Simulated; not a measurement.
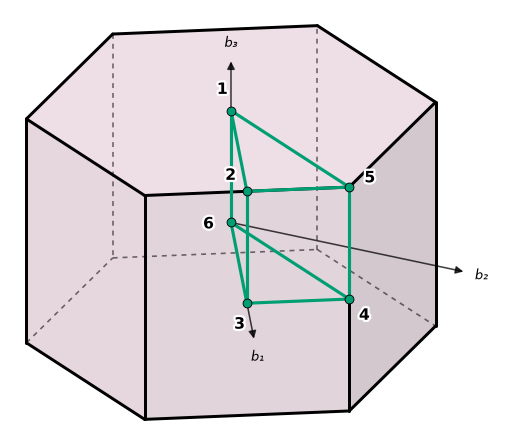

Crystal: GeSe, the input geometry of an electronic-structure calculation (not necessarily at equilibrium); the starting structure was generated, so it need not be a known form of this composition. The first Brillouin zone of a primitive hexagonal lattice (hP; extended symbol hP2) is drawn with its special points numbered. All values are computed from the atomic coordinates in the standard setting (tolerance 0.002 Å).

a = 4.759 Å, b = 4.759 Å, c = 5.831 Å, α = 90.00°, β = 90.00°, γ = 120.00°.

Labels and path follow the convention of Hinuma et al. (2017), as computed by seekpath; the arrows show the directions of the reciprocal primitive vectors b₁, b₂, b₃, in which coordinates are given.

Which special point is each number?

Answer.
```
no.  label      coordinates
  1      A      (0, 0, 1/2)
  2      L    (1/2, 0, 1/2)
  3      M      (1/2, 0, 0)
  4      K    (1/3, 1/3, 0)
  5      H  (1/3, 1/3, 1/2)
  6      Γ        (0, 0, 0)
```

The PBE single point behind this (4 atoms in its input) needed 2.3 s of wall time on 4 threads of Intel Xeon Platinum 8488C (Sapphire Rapids). The host was shared, so the time is rough. The program was a development build.
